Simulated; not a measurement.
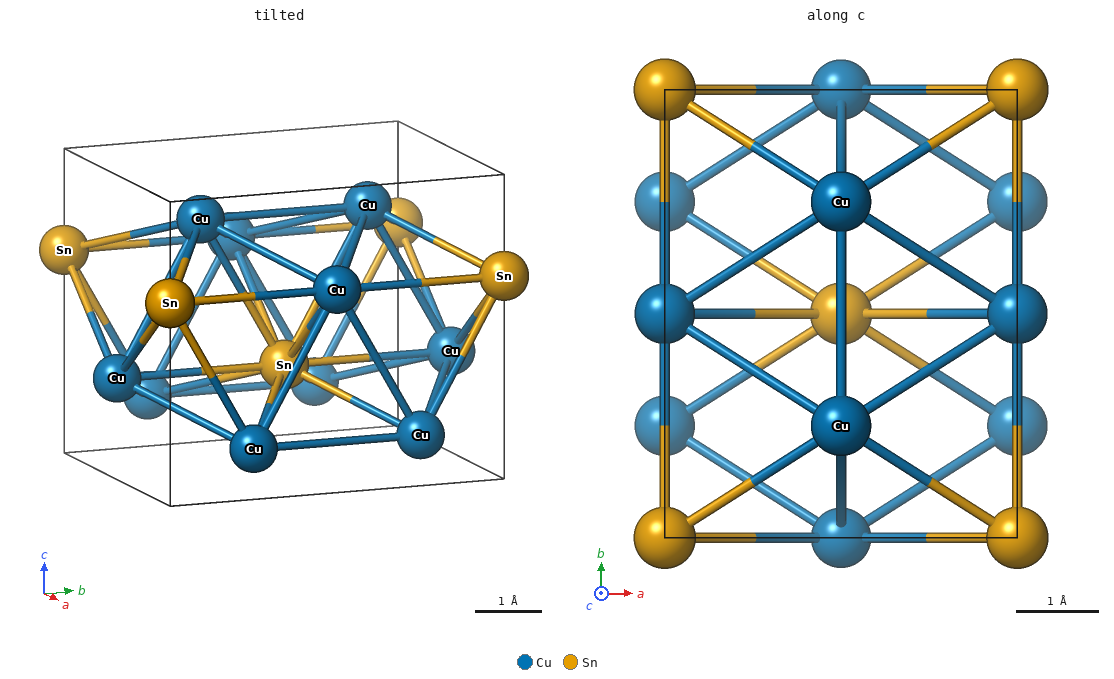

Ball-and-stick drawing of the structure, looking slightly off an axis and along the c axis. The edges of the simulation cell are marked.

Input
```yaml
crystal:
  lattice:
    - [4.32, 0.0, 0.0]
    - [0.0, 5.49, 0.0]
    - [0.0, 0.0, 4.74]
  atoms:
    - { symbol: Cu, position: [0.5, 0.0, 0.333] }
    - { symbol: Cu, position: [0.0, 0.5, 0.667] }
    - { symbol: Cu, position: [0.0, 0.25, 0.167] }
    - { symbol: Cu, position: [0.0, 0.75, 0.167] }
    - { symbol: Cu, position: [0.5, 0.75, 0.833] }
    - { symbol: Cu, position: [0.5, 0.25, 0.833] }
    - { symbol: Sn, position: [0.0, 0.0, 0.667] }
    - { symbol: Sn, position: [0.5, 0.5, 0.333] }
basis:
  ecutwfc: 420
kpoints:
  mp_grid: { grid: [8, 8, 8] }
hamiltonian:
  xc: pbe
scf:
  occupations: { method: gaussian, width: 0.1 }
output:
  forces: true
  stress: true
  eigenvalues: true
  populations: true
  write_density: true
  write_potential: true
  elf: true
  volumetric_format: npy
```
Run as:
```sh
dft run input.yaml --threads 2 --pin off --max-ram 5120MiB --backend cpu --events-out ev --progress --plain --runs-dir out
```

The calculation used an electronic-structure code, DFT PBE, scalar-relativistic, plane waves, PAW, with plane waves to 420 eV, k-grid 8×8×8, Gaussian smearing of 0.1 eV, no spin polarisation.

### Classify it as metallic or gapped, with the value.

A metal: bands cross the Fermi level.

### What is the pressure at this volume?

The computed pressure is 4.6 GPa (compressed: it would expand). The stress isn't hydrostatic: its largest component is 5.4 GPa in size.

Origin of the cell: a structure as deposited in the Crystallography Open Database. Earlier steps of the study may have refined or changed the cell and positions. It was the input of a calculation with the program.

At this level of theory the cell isn't at rest (compressed, at 5 GPa), so its distances can differ from those at equilibrium, the more so the softer the solid.

Run time: the PBE single point behind this (8 atoms in its input) needed 53 s (wall time) on 2 threads of Arm Neoverse V2, with a peak memory of 1 GiB. The host was shared with other jobs. The program was a development build.
